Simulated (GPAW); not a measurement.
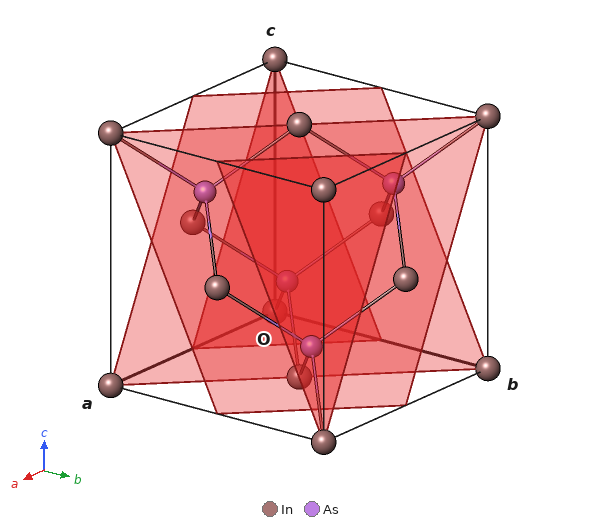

For InAs, an entry of the Crystallography Open Database, as set up for an electronic-structure calculation: every member of one family of equally spaced planes, hx + ky + lz = a whole number, that cuts the unit cell is shaded (one member passes through the origin O, touching the cell only at an edge or corner). Symmetry computed with spglib at a tolerance of 0.002 Å; standard conventional cell.

a = 6.036 Å, b = 6.036 Å, c = 6.036 Å, α = 90.00°, β = 90.00°, γ = 90.00°.

### Index the planes.

(2 2 1); the opposite sign names the same planes. The member next to the origin meets the axes a at 1/2, b at 1/2, c at 1.

### What is the spacing?

d = 2.012 Å.

### Which atoms of the cell lie in these planes (within 0.03 Å)?

2 of the 4 In.

### The space group is F-43m (No. 216). How many reflections hkl are equivalent to this one (itself included), and does it occur?

24 reflections are equivalent in the Laue class m-3m. The reflection is systematically absent, by the centring.

Timing: a run of the PBE single point behind this (2 atoms in its input) took 30 s on one thread of Intel Xeon Platinum 8488C (Sapphire Rapids). The host was shared with other jobs, which can slow a run.
